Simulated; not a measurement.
Input

```
crystal:
  lattice:
    - [0.0, 2.8447126585, 2.8447126585]
    - [2.8447126585, 0.0, 2.8447126585]
    - [2.8447126585, 2.8447126585, 0.0]
  atoms:
    - { symbol: "Y", position: [0.5, 0.5, 0.5] }
    - { symbol: Se, position: [0.0, 0.0, 0.0] }
basis:
  ecutwfc: 420
kpoints:
  mp_grid: { grid: [12, 12, 12] }
  band_path:
    path:
      - [[0.0, 0.0, 0.0], [0.5, 0.0, 0.5], [0.625, 0.25, 0.625]]
      - [[0.375, 0.375, 0.75], [0.0, 0.0, 0.0], [0.5, 0.5, 0.5], [0.5, 0.25, 0.75], [0.5, 0.0, 0.5]]
    npoints: 14
hamiltonian:
  xc: pbesol
scf:
  occupations: { method: gaussian, width: 0.1 }
  n_extra_bands: 6
output:
  forces: true
  stress: true
  eigenvalues: true
  populations: true
  dos: { projected: true, de: 0.02, nscf_kmesh: { grid: [18, 18, 18] } }
  bader: true
  write_density: true
  write_potential: true
  elf: true
  volumetric_format: npy
```

Launched as:

```sh
dft run input.yaml --threads 1 --pin off --max-ram 2560MiB --backend cpu --events-out ev --progress --plain --runs-dir out
```

Below, planes, directions and counts refer to the conventional cell (a = 5.69 Å, b = 5.69 Å, c = 5.69 Å, α = 90.00°, β = 90.00°, γ = 90.00°).

Space group Fm-3m; computed without spin polarisation.

Level of theory: DFT PBEsol, scalar-relativistic, plane waves, PAW.

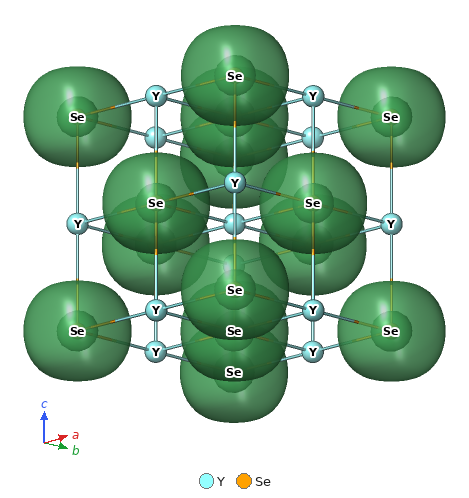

YSe. Isosurface of the ELF at 0.6 (green), seen at an oblique angle. Core shells and regions of very low density are left out. Sticks mark near contacts.

### Where are the electrons localised?

At this value the surface marks out four regions wrapped around Se (the valence shell of each), counted in one cell of 8 atoms. Regions shared between cells count once. Along the contacts the grid gives the following. Y–Se (2.84 Å): the ELF is about 0.25 at the midpoint; no localised pair shows between them.

The PBEsol single point behind this (2 atoms in its input) took 21 s of wall time on one thread of Arm Neoverse V1, with a peak memory of 0.36 GiB. The host was shared, so the time is rough. The program was a development build.
